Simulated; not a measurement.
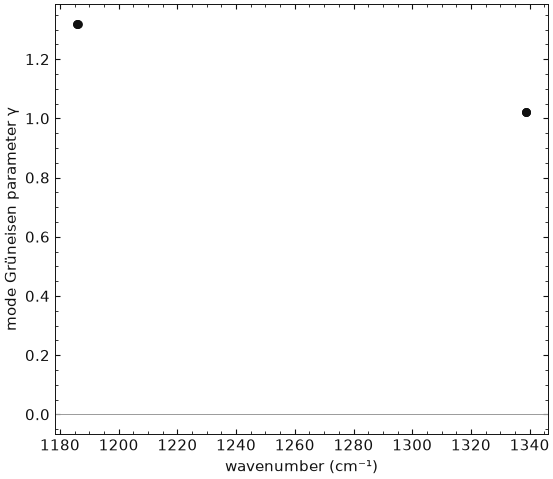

The plot gives the computed mode Grüneisen parameters against frequency for TiH₂, space group Fm-3m (No. 225).

Structure:
```yaml
crystal:
  lattice:
    - [-1.53646, 1.53646, 2.17280]
    - [1.53646, -1.53646, 2.17280]
    - [1.53646, 1.53646, -2.17280]
  atoms:
    - { symbol: Ti, position: [0.00000, 0.00000, 0.00000] }
    - { symbol: H, position: [0.75000, 0.25000, 0.50000] }
    - { symbol: H, position: [0.25000, 0.75000, 0.50000] }
```

Calculation: mode Grüneisen parameters, minus d ln(frequency) over d ln(volume), from cells at 0.98 and 1.02 times the rest volume with shape and atoms relaxed, modes matched by rank; plane waves with PAW datasets, Γ-centred k mesh. Level: LDA, no spin polarisation.

- wave cutoff: 420 eV
- k mesh: 18×18×18
- occupations: Fermi–Dirac
- smearing width: 0.15 eV
- phonon method: linear response
- q mesh: 1×1×1

Question: What range do the mode Grüneisen parameters cover, and does any mode soften under pressure?

Answer: They run from 1.02 to 1.32; none is negative, so every mode shown stiffens under compression.

Limits of the calculation: metal sensitive to the k mesh.

Wall-clock times: LDA fixed-volume relaxation (2 runs, 3 atoms), 12 to 14 s each; LDA cell relaxation (3 atoms), 68 s; LDA phonon run (3 runs), 73 to 76 s each. They ran on one thread of Arm Neoverse V2. The times give a sense of scale, and aren't a controlled comparison. The hosts were shared, and the program was a development build.
